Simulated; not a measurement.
System: YCrO4, space group I4_1/amd, 12 atoms in the primitive cell.

```
Y Cr O
1.0
    -3.55600    3.55600    3.12550
     3.55600   -3.55600    3.12550
     3.55600    3.55600   -3.12550
Y Cr O
2 2 8
Cartesian
  0.0000 3.5560 1.5628
  0.0000 0.0000 0.0000
  3.5560 0.0000 1.5628
  0.0000 0.0000 3.1255
  1.2944 0.0000 4.1757
  3.5560 1.2944 2.6129
  2.2616 3.5560 1.0502
  3.5560 -1.2944 2.6129
  4.8504 0.0000 0.5126
  3.5560 2.2616 -1.0502
  2.2616 0.0000 0.5126
  0.0000 1.2944 2.0753
```

Level of theory: PBEsol, built-in PAW, collinear spin, ferromagnetic start, no spin-orbit coupling, 6×6×6 k mesh, 420 eV cutoff, Fermi-Dirac smearing of 0.05 eV.

What does the calculation give for the electronic structure? The path is Γ–X–M–Γ–Z–P–N–Z1–M|X–P.

A metal: bands cross the Fermi level along this path. At P the nearest levels lie 3.15 eV below and 0.05 eV above the Fermi level. 4 bands within 1.5 eV of the Fermi level are narrower than 0.3 eV along the path; they lie between 0.1 and 1.2 eV and signal localised states.

The run ends ferromagnetic, with 1.99 μB a cell. Semilocal functionals often make such compounds metallic where correlation or magnetic order opens a gap, which also shifts bond lengths. The magnetic state is the one that this start led to; another may lie lower. The PAW data sets were made with another functional. Bands are joined in order of energy, so crossings between the computed points show as kinks or gaps. In reduced coordinates of the cell that was run, X is (0, 0, 0.5), M is (−0.5, 0.5, 0.5), Z is (0.443, 0.443, −0.443), P is (0.25, 0.25, 0.25), N is (0, 0.5, 0) and Z1 is (−0.443, 0.557, 0.443).

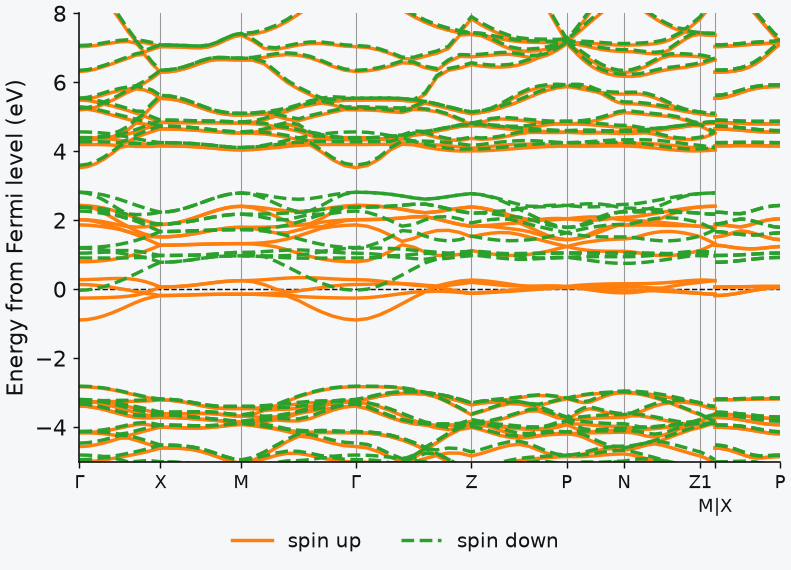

Band structure. Energies are counted from the Fermi level.

Timing: the PBEsol band structure behind this (12 atoms in its input) took 47 s of wall time on 4 threads of Arm Neoverse V2, with a peak memory of 1.3 GiB. Command: `dft run input.yaml --threads 4 --pin off --max-ram 11264MiB --backend cpu --events-out ev --progress --plain --runs-dir out`. The host was shared, so the time is rough. The program was a development build.
